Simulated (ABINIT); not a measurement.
## Electronic-structure run, with input and output: SiO2 (part 2 of 2)

SiO2 (R32, 9 atoms in the cell); Kohn-Sham DFT of a periodic cell, LDA, JTH PAW LDA v2.0 (ABINIT 10.8.3); cutoff 625.86 eV, 5×5×5 k-mesh, fermi-dirac of 0.05 eV. The structure derives from a Materials Project entry. The run did not end well.

Geometry of the input (Å; fractional positions):
```
3.9756  2.2953  2.6165
-3.9756  2.2953  2.6165
0.0000  -4.5906  2.6165
Si 0.2843  0.5000  0.7157
Si 0.5000  0.7157  0.2843
Si 0.7157  0.2843  0.5000
O  0.3335  0.6665  0.0000
O  0.6665  0.0000  0.3335
O  -0.0000  0.3335  0.6665
O  0.6905  0.5000  0.3095
O  0.5000  0.3095  0.6905
O  0.3095  0.6905  0.5000
```

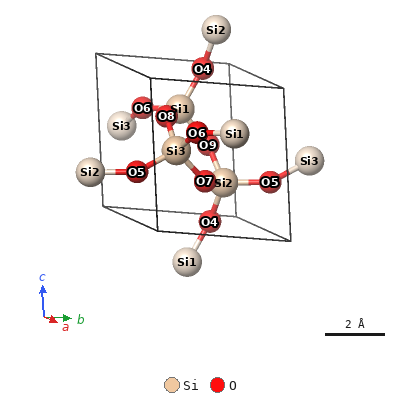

The structure as given in the input (ball-and-stick view of the cell of the calculation, seen slightly off an axis; neighbours outside the cell are drawn fainter; atoms are numbered from 1 in the order of the input). An atom can appear more than once, as a periodic image.

**Log, continued**
```
- pspini: atom type   2  psp file is ./O.LDA_PW-JTH.xml
 Pseudopotential format is: paw10
 basis_size (lnmax)=  4 (lmn_size=  8), orbitals=   0   0   1   1
 Spheres core radius: rc_sph= 1.41465230
 Shapefunction is SIN type: shapef(r)=[sin(pi*r/rshp)/(pi*r/rshp)]**2
 Radius for shape functions =  1.20231231
 Compensation charge density is not taken into account in XC energy/potential

   1.87334636E+03                                ecore*ucvol(ha*bohr**3)
--------------------------------------------------------------------------------

================================================================================

--- !BeginCycle
iteration_state: {dtset: 1, }
solver: {iscf: 17, nstep: 100, nline: 4, wfoptalg: 10, }
tolerances: {tolvrs: 1.00E-09, }
...

     iter   Etot(hartree)      deltaE(h)  residm     nres2
 ETOT  1  -109.69751025498    -1.097E+02 4.997E-02 1.281E+02
 ETOT  2  -109.47248923565     2.250E-01 7.851E-03 4.522E+01
 ETOT  3  -109.41597457926     5.651E-02 6.165E-03 2.541E+00
 ETOT  4  -109.41254686843     3.428E-03 1.594E-03 7.905E-02
 ETOT  5  -109.41285719066    -3.103E-04 8.211E-04 1.977E-02
 ETOT  6  -109.41298230873    -1.251E-04 4.098E-04 5.991E-03
 ETOT  7  -109.41308769816    -1.054E-04 2.261E-04 1.470E-03
 ETOT  8  -109.41314232486    -5.463E-05 2.115E-04 2.323E-04
 ETOT  9  -109.41315278460    -1.046E-05 9.571E-05 3.402E-05
 ETOT 10  -109.41315477812    -1.994E-06 7.536E-05 1.290E-05
 ETOT 11  -109.41315519124    -4.131E-07 3.200E-05 7.090E-07
 ETOT 12  -109.41315523096    -3.972E-08 2.382E-05 3.819E-07
 ETOT 13  -109.41315524461    -1.365E-08 9.922E-06 3.333E-08
 ETOT 14  -109.41315524837    -3.762E-09 7.287E-06 8.778E-09
 ETOT 15  -109.41315524918    -8.114E-10 3.024E-06 5.988E-10

 At SCF step   15       nres2   =  5.99E-10 < tolvrs=  1.00E-09 =>converged.

 Cartesian components of stress tensor (hartree/bohr^3)
  sigma(1 1)=  8.37056334E-05  sigma(3 2)= -1.20376699E-13
  sigma(2 2)=  8.37056335E-05  sigma(3 1)=  0.00000000E+00
  sigma(3 3)=  8.59314130E-05  sigma(2 1)=  0.00000000E+00

--- !ResultsGS
iteration_state: {dtset: 1, }
comment   : Summary of ground state results
lattice_vectors:
- [  7.5127425,   4.3374839,   4.9445489, ]
- [ -7.5127425,   4.3374839,   4.9445489, ]
- [  0.0000000,  -8.6749678,   4.9445489, ]
lattice_lengths: [   9.98517,    9.98517,    9.98517, ]
lattice_angles: [ 97.596,  97.596,  97.596, ] # degrees, (23, 13, 12)
lattice_volume:   9.6675026E+02
convergence: {deltae: -8.114E-10, res2:  5.988E-10, residm:  3.024E-06, diffor: null, }
etotal    :  -1.09413155E+02
entropy   :   0.00000000E+00
fermie    :   9.69830488E-02
cartesian_stress_tensor: # hartree/bohr^3
- [  8.37056334E-05,   0.00000000E+00,   0.00000000E+00, ]
- [  0.00000000E+00,   8.37056335E-05,  -1.20376699E-13, ]
- [  0.00000000E+00,  -1.20376699E-13,   8.59314130E-05, ]
pressure_GPa:  -2.4845E+00
xred      :
- [  2.8433E-01,   5.0000E-01,   7.1567E-01, Si]
- [  5.0000E-01,   7.1567E-01,   2.8433E-01, Si]
- [  7.1567E-01,   2.8433E-01,   5.0000E-01, Si]
- [  3.3352E-01,   6.6648E-01,   5.3538E-11,  O]
- [  6.6648E-01,   3.2118E-12,   3.3352E-01,  O]
- [ -1.2251E-12,   3.3352E-01,   6.6648E-01,  O]
- [  6.9051E-01,   5.0000E-01,   3.0949E-01,  O]
- [  5.0000E-01,   3.0949E-01,   6.9051E-01,  O]
- [  3.0949E-01,   6.9051E-01,   5.0000E-01,  O]
cartesian_forces: # hartree/bohr
- [  9.40301813E-04,   1.62865051E-03,  -1.00092828E-13, ]
- [  9.40301813E-04,  -1.62865051E-03,   1.00092875E-13, ]
- [ -1.88060363E-03,   2.61134946E-20,  -4.07015600E-20, ]
- [  3.29178123E-03,  -1.06999453E-20,  -2.37124488E-20, ]
- [ -1.64589062E-03,  -2.85076617E-03,   1.75201341E-13, ]
- [ -1.64589062E-03,   2.85076617E-03,  -1.75201168E-13, ]
- [ -1.89752407E-03,  -3.28660809E-03,   2.01986835E-13, ]
- [ -1.89752407E-03,   3.28660809E-03,  -2.01986896E-13, ]
- [  3.79504813E-03,  -4.41192676E-20,  -9.59246910E-20, ]
force_length_stats: {min:   1.88060363E-03, max:   3.79504813E-03, mean:   2.98914433E-03, }
...

 Integrated electronic density in atomic spheres:
 ------------------------------------------------
 Atom  Sphere_radius  Integrated_density
    1        1.90945          2.01530855
    2        1.90945          2.01530855
    3        1.90945          2.01530855
    4        1.41465          4.72271301
    5        1.41465          4.72271301
    6        1.41465          4.72271301
    7        1.41465          4.70042272
    8        1.41465          4.70042272
    9        1.41465          4.70042272

================================================================================

 ----iterations are completed or convergence reached----

 Mean square residual over all n,k,spin=   96.719E-10; max=  30.241E-07
 reduced coordinates (array xred) for    9 atoms
       0.284329080006      0.500000000003      0.715670920046
       0.499999999999      0.715670919996      0.284329080061
       0.715670919991      0.284329080011      0.500000000054
       0.333518335004      0.666481664998      0.000000000054
       0.666481664994      0.000000000003      0.333518335059
      -0.000000000001      0.333518335008      0.666481665048
       0.690511769992      0.500000000003      0.309488230060
       0.499999999999      0.309488230010      0.690511770047
       0.309488230006      0.690511769996      0.500000000054
 rms dE/dt=  1.8998E-02; max dE/dt=  2.8511E-02; dE/dt below (all hartree)
    1      -0.014128490689      0.000000000000      0.014128490689
    2      -0.000000000000      0.014128490689     -0.014128490689
    3       0.014128490689     -0.014128490689     -0.000000000000
    4      -0.024730304623      0.024730304623      0.000000000000
    5       0.024730304623     -0.000000000000     -0.024730304623
    6       0.000000000000     -0.024730304623      0.024730304623
    7       0.028511219201      0.000000000000     -0.028511219201
    8       0.000000000000     -0.028511219201      0.028511219201
    9      -0.028511219201      0.028511219201      0.000000000000

 cartesian coordinates (angstrom) at end:
    1     -0.85741529099030    -1.48508684711519     3.92481386944248
    2     -0.85741529099030     1.48508684711519     3.92481386943118
    3      1.71483058192768    -0.00000000000000     3.92481386943683
    4     -1.32371972299429     2.29529761842004     2.61654257966425
    5      2.64964590838605    -0.00127390177006     2.61654257967299
    6     -1.32592618544468    -2.29402371689119     2.61654257968171
    7      0.75739327631339     1.31184363588468     3.92481386943184
    8      0.75739327631339    -1.31184363588468     3.92481386944183
    9     -1.51478655267969    -0.00000000000000     3.92481386943683

 cartesian forces (hartree/bohr) at end:
    1      0.00094030181259     0.00162865051389    -0.00000000000010
    2      0.00094030181259    -0.00162865051389     0.00000000000010
    3     -0.00188060362517     0.00000000000000    -0.00000000000000
    4      0.00329178123488    -0.00000000000000    -0.00000000000000
    5     -0.00164589061744    -0.00285076617318     0.00000000000018
    6     -0.00164589061744     0.00285076617318    -0.00000000000018
    7     -0.00189752406573    -0.00328660809051     0.00000000000020
    8     -0.00189752406573     0.00328660809051    -0.00000000000020
    9      0.00379504813146    -0.00000000000000    -0.00000000000000
 frms,max,avg= 1.7880742E-03 3.7950481E-03   0.000E+00  0.000E+00  0.000E+00 h/b

 cartesian forces (eV/Angstrom) at end:
    1      0.04835226328769     0.08374857667725    -0.00000000000515
    2      0.04835226328769    -0.08374857667725     0.00000000000515
    3     -0.09670452657537     0.00000000000000    -0.00000000000000
    4      0.16927019689217    -0.00000000000000    -0.00000000000000
    5     -0.08463509844609    -0.14659229061576     0.00000000000901
    6     -0.08463509844609     0.14659229061576    -0.00000000000901
    7     -0.09757461061220    -0.16900418311317     0.00000000001039
    8     -0.09757461061220     0.16900418311317    -0.00000000001039
    9      0.19514922122441    -0.00000000000000    -0.00000000000000
 frms,max,avg= 9.1946472E-02 1.9514922E-01   0.000E+00  0.000E+00  0.000E+00 e/A
 length scales=  9.985170457100  9.985170457100  9.985170457200 bohr
              =  5.283924649295  5.283924649295  5.283924649347 angstroms
 Fermi (or HOMO) energy (eV) =   2.63904   Average Vxc (eV)=  -8.31704
 Eigenvalues (   eV  ) for nkpt=  19  k points:
 kpt#   1, nband= 30, wtk=  0.00800, kpt=  0.0000  0.0000  0.0000 (reduced coord)
 -20.23439  -18.61734  -18.61734  -18.17451  -18.00895  -18.00895   -9.41531   -9.41531
  -6.77313   -6.06586   -6.06586   -5.67257   -4.78976   -3.69572   -3.69572   -2.91823
  -2.84874   -2.84874   -2.77492   -1.90026   -1.90026   -1.44588   -1.44588   -1.10158
   4.44297    7.98171    7.99645    8.18819    8.18819    8.96644
 prteigrs : prtvol=0 or 1, do not print more k-points.

--- !EnergyTerms
iteration_state     : {dtset: 1, }
comment             : Components of total free energy in Hartree
kinetic             :  5.12942488076438E+01
hartree             :  5.32196198937977E+01
xc                  : -2.47980450086186E+01
Ewald energy        : -5.12177978114714E+01
psp_core            :  1.93777693928074E+00
local_psp           : -1.51558390776932E+02
PAW spherical_terms :  1.17094334721157E+01
internal            : -1.09413154484184E+02
'-kT*entropy'       :  3.75982039814123E-15
total_energy        : -1.09413154484184E+02
total_energy_eV     : -2.97728360706031E+03
...

--- !EnergyTermsDC
iteration_state     : {dtset: 1, }
comment             : '"Double-counting" decomposition of free energy'
band_energy         : -1.37640937472000E+01
Ewald energy        : -5.12177978114714E+01
psp_core            :  1.93777693928074E+00
xc_dc               : -4.97182686802991E+01
PAW spherical_terms :  3.34922805050996E+00
internal            : -1.09413155249180E+02
'-kT*entropy'       :  3.75982039814123E-15
total_energy_dc     : -1.09413155249180E+02
total_energy_dc_eV  : -2.97728362787692E+03
...

--- !EnergyTermsWithPAWCore
iteration_state     : {dtset: 1, }
comment             : 'Components of total free energy, including PAW core contributions'
Total energy        : -1.31648230014777E+03
Total energy DC     : -1.31648230091277E+03
Total energy (eV)   : -3.58233083553185E+04
Total energy DC (eV): -3.58233083761351E+04
...

 Cartesian components of stress tensor (hartree/bohr^3)
  sigma(1 1)=  8.37056334E-05  sigma(3 2)= -1.20376699E-13
  sigma(2 2)=  8.37056335E-05  sigma(3 1)=  0.00000000E+00
  sigma(3 3)=  8.59314130E-05  sigma(2 1)=  0.00000000E+00

-Cartesian components of stress tensor (GPa)         [Pressure= -2.4845E+00 GPa]
- sigma(1 1)=  2.46270476E+00  sigma(3 2)= -3.54160476E-09
- sigma(2 2)=  2.46270476E+00  sigma(3 1)=  0.00000000E+00
- sigma(3 3)=  2.52818946E+00  sigma(2 1)=  0.00000000E+00

================================================================================
== DATASET  2 ==================================================================

--- !DatasetInfo
iteration_state: {dtset: 2, }
dimensions: {natom: 9, nkpt: 258, mband: 36, nsppol: 1, nspinor: 1, nspden: 1, mpw: 5124, }
cutoff_energies: {ecut:  23.0, pawecutdg:  45.0, }
electrons: {nelect:   4.80000000E+01, charge:   0.00000000E+00, occopt:   3.00000000E+00, tsmear:   1.83747000E-03, }
meta: {optdriver: 0, ionmov: 0, optcell: 0, iscf: -2, paral_kgb: 0, }
...

 mkfilename : getden/=0, take file _DEN from output of DATASET   1.

 Exchange-correlation functional for the present dataset will be:
  LDA: Perdew-Wang 92 LSD fit to Ceperley-Alder data - ixc=7
  J.P.Perdew and Y.Wang, PRB 45, 13244 (1992)

 Real(R)+Recip(G) space primitive vectors, cartesian coordinates (Bohr,Bohr^-1):
 R(1)=  7.5127425  4.3374839  4.9445489  G(1)=  0.0665536  0.0384247  0.0674143
 R(2)= -7.5127425  4.3374839  4.9445489  G(2)= -0.0665536  0.0384247  0.0674143
 R(3)=  0.0000000 -8.6749678  4.9445489  G(3)=  0.0000000 -0.0768495  0.0674143
 Unit cell volume ucvol=  9.6675026E+02 bohr^3
 Angles (23,13,12)=  9.75956676E+01  9.75956676E+01  9.75956676E+01 degrees

 Coarse grid specifications (used for wave-functions):

 getcut: wavevector=  0.0000  0.0000  0.0000  ngfft=  45  45  45
         ecut(hartree)=     23.000   => boxcut(ratio)=   2.04116

 Fine grid specifications (used for densities):

 getcut: wavevector=  0.0000  0.0000  0.0000  ngfft=  64  64  64
         ecut(hartree)=     45.000   => boxcut(ratio)=   2.12266
--------------------------------------------------------------------------------

================================================================================
```

The LDA band structure behind this (9 atoms in its input) was stopped at its time limit on one thread of Arm Neoverse N1. The command was `abinit run.abi > log 2>&1`.
